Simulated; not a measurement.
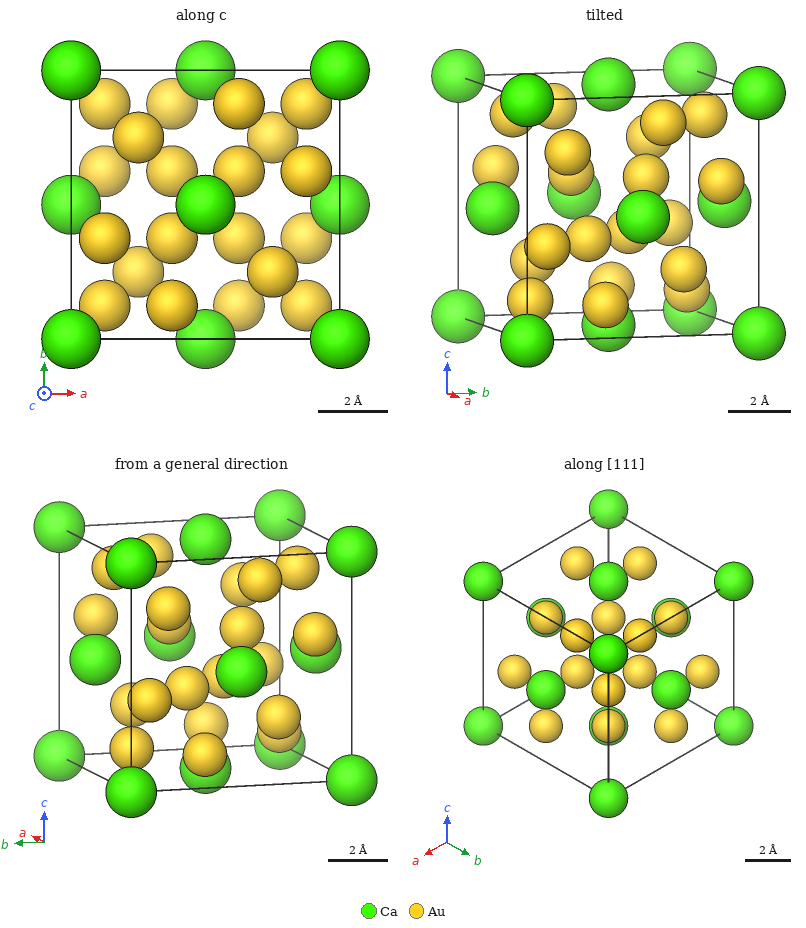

Spheres-only drawing of the structure, looking along the c axis, slightly off an axis, from a general direction and along [111]. Lines trace the edges of the conventional unit cell.

Cell parameters: a = 7.875 Å, b = 7.875 Å, c = 7.875 Å, α = 90.00°, β = 90.00°, γ = 90.00°.

Question: Find the formula by counting the atoms in the cell.

Answer: CaAu$_{5}$. The cell holds 4 Ca, 20 Au, counting shared atoms by their share.

Question: What kind of lattice is this?

Answer: Face-centred cubic.

The model was built from a structure as deposited in the Crystallography Open Database. Later steps of the study changed the cell or its atoms. The atoms were relaxed in a fixed cell with the program, DFT PBEsol, scalar-relativistic, plane waves, PAW.

At this level of theory the run's own cell isn't at rest (stretched, at -6 GPa), so its distances can differ from those at equilibrium, the more so the softer the solid.

Timing: the PBEsol relaxation behind this (6 atoms in its input) took 45 s of wall time on one thread of Arm Neoverse V1, with a peak memory of 0.45 GiB. The host was shared, so the time is rough. The program was a development build.
